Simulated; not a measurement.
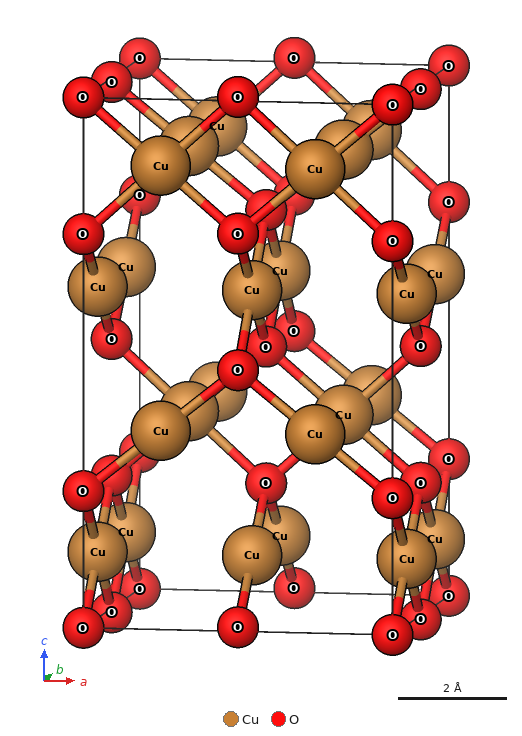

Figure: ball-and-stick view slightly off an axis. The conventional unit cell is outlined; an atom on or near a face, edge or corner is repeated at each equivalent position.

What is this?

It has the composition Cu4O3. The structure has I4_1/amd (No. 141) symmetry and a body-centred tetragonal lattice. One cell contains 16 Cu, 12 O, 28 atoms in all. Around each O lie four Cu in a distorted tetrahedral arrangement at about 1.9 to 2.0 Å. Cu takes two kinds of site: 8d with two O in a linear arrangement at about 1.9 Å; 8c with four O in a distorted square planar arrangement at about 1.9 to 2.0 Å. The bonds build a three-dimensional framework.

Its origin is a structure as deposited in the Crystallography Open Database. It went into a calculation with the program.

At this level of theory the cell isn't at rest (force components up to 0.7 eV/Å), so its distances can differ from those at equilibrium, the more so the softer the solid.

The run behind this (14 atoms in its input) took 15 s of wall time on 4 threads of Intel Xeon Platinum 8559C (Emerald Rapids), with a peak memory of 1.4 GiB. The host was shared with other jobs. The program was a development build.
